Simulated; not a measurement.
# Calculations on SnSe

### Relaxation

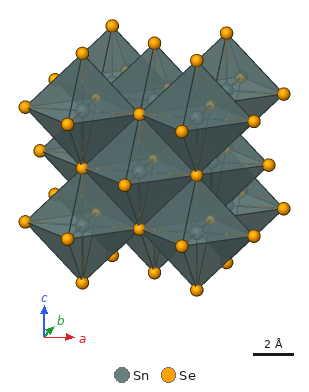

Crystalline SnSe (set up in Fm-3m), before the relaxation. The picture is a polyhedral view of the conventional cell (4 times the calculation's cell), seen slightly off an axis. Lengths and directions refer to the drawn axes.

These are results of DFT LDA, scalar-relativistic, plane waves, PAW, not measurements.

Input
```yaml
crystal:
  lattice:
    - [0.0, 3.01, 3.01]
    - [3.01, 0.0, 3.01]
    - [3.01, 3.01, 0.0]
  atoms:
    - { symbol: Sn, position: [0.0, 0.0, 0.0] }
    - { symbol: Se, position: [0.5, 0.5, 0.5] }
basis:
  ecutwfc: 420
kpoints:
  mp_grid: { grid: [8, 8, 8] }
hamiltonian:
  xc: lda
scf:
  occupations: { method: gaussian, width: 0.02 }
output:
  forces: true
  stress: true
  eigenvalues: true
relax:
  adjacent_minimum: "off"
  f_tol: 0.005
  max_steps: 80
  cell: { stress_tol: 0.05 }
```

Command:
```bash
dft run input.yaml --threads 1 --pin off --max-ram 2560MiB --backend cpu --events-out ev --progress --plain --runs-dir out
```

**Predict the outcome.**

No atom moves by more than 0.005 Å relative to the cell. The volume changes by −6.2 %, with a = b = c 6.020 → 5.893 Å (−2.1 %). Among the contacts that change: Sn1–Se2 3.010 → 2.947 Å. The space group stays Fm-3m (No. 225). Over 3 accepted moves (4 points after the start) the energy falls by 18.8 meV per atom. All forces vanish by symmetry, so only the cell relaxes. Pressure: −3.36 GPa at the start and −0.01 GPa at the end. At 1 point the geometry stayed and the basis and grid were re-selected for the new cell (energy shift of 0.3 meV per atom at most each time). Cost: 23 s on 1 thread of Intel(R) Xeon(R) Processor @ 2.50GHz (Skylake/Cascade Lake) (shared host), peak memory 0.36 GiB.

The end point in the same view:

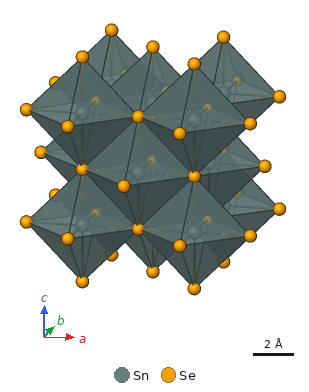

### Scan

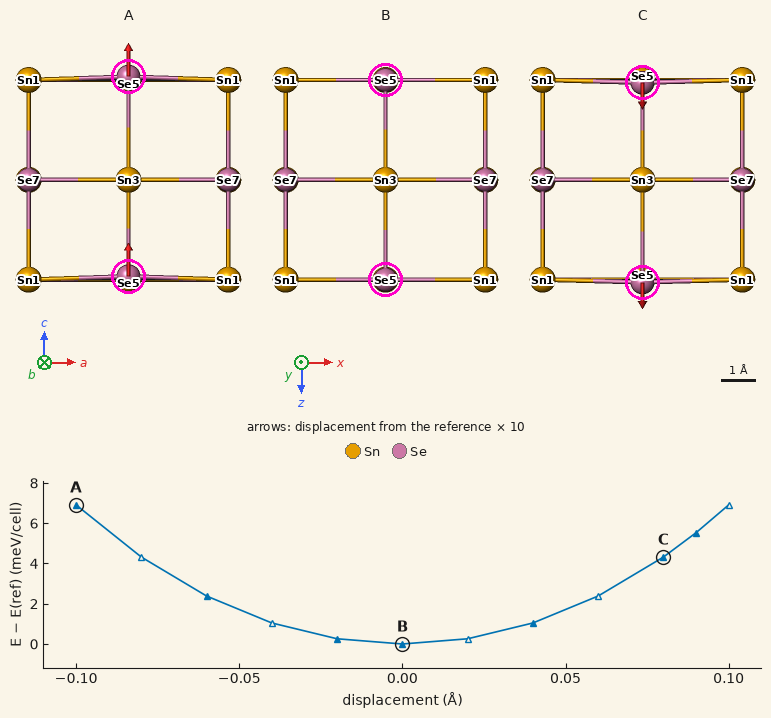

A scan of crystalline SnSe (Fm-3m): a Se atom (one in each cell of 8 atoms) is moved along Cartesian [0 0 1], all else fixed. The lettered frames are marked on the plot. Hollow markers are points alike by symmetry, not computed again. A ball-and-stick model of the cell of the calculation, seen along the b axis. The ringed atoms are those of the scanned coordinate. Red arrows: displacements from the reference.

Computed with an electronic-structure code, DFT LDA, scalar-relativistic, plane waves, PAW. Settings: plane-wave cutoff 420 eV; k-point mesh 6 × 6 × 6; occupations gaussian; smearing width 0.05 eV; no spin polarisation. Energies (free energies at the smearing named) are counted from the relaxed crystal.

Read off the main features of the energy profile.

Answer. The lowest computed point lies at the displacement 0.00 Å (0.00 meV/cell). The end points stand at 6.91 meV/cell (−0.10 Å) and 6.91 meV/cell (0.10 Å). A fit over the points gives a curvature at zero of about 1.3 eV/Å². The well is symmetric. At the highest point the shortest interatomic distance is 2.85 Å, against 2.95 Å in the reference. The distortion takes the space group from Fm-3m to P4mm.

The computed points:

```
displacement (Å)  E − E(ref) (meV/cell)
           −0.10                   6.91
           −0.08                   4.32
           −0.06                   2.38
           −0.04                   1.04
           −0.02                   0.26
            0.00                   0.00
            0.02                   0.26
            0.04                   1.04
            0.06                   2.38
            0.08                   4.32
            0.09                   5.53
            0.10                   6.91
```

Points that are alike by symmetry were computed once.

### Scan

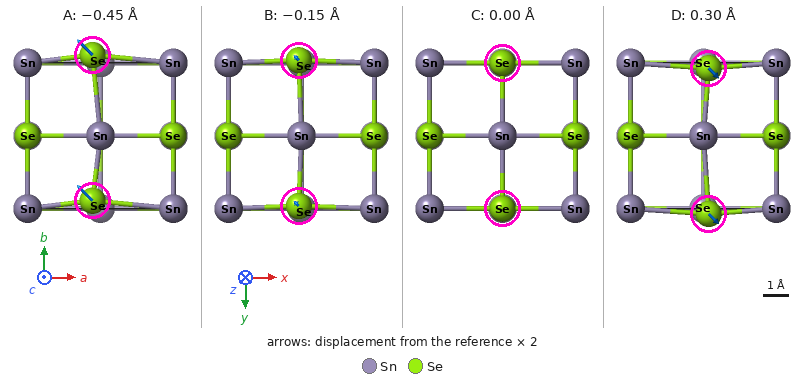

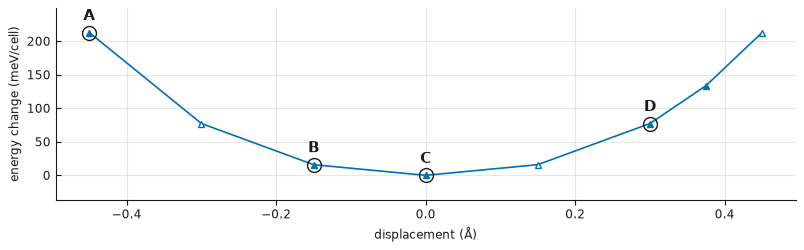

A scan of crystalline SnSe (Fm-3m): a Se atom (one in each cell of 8 atoms) is moved along Cartesian [1 1 0], all else fixed. The lettered frames are marked on the plot. Hollow markers are points alike by symmetry, not computed again. Style: ball-and-stick. Shown: the cell of the calculation, along the c axis. The ringed atoms are those of the scanned coordinate. Blue arrows: displacements from the reference.

Computed with DFT LDA, scalar-relativistic, plane waves, PAW. (plane-wave cutoff 420 eV; k-point mesh 6 × 6 × 6; occupations gaussian; smearing width 0.05 eV; no spin polarisation). Energies (free energies at the smearing named) are counted from the relaxed crystal.

> What does the scan show?

Of the computed points the lowest is at the displacement 0.00 Å, 0.0 meV/cell. At the ends of the scan the energy is 213.0 meV/cell (−0.45 Å) and 213.0 meV/cell (0.45 Å). The well is symmetric. At the highest point the shortest interatomic distance is 2.65 Å, against 2.95 Å in the reference. The distortion takes the space group from Fm-3m to Amm2.
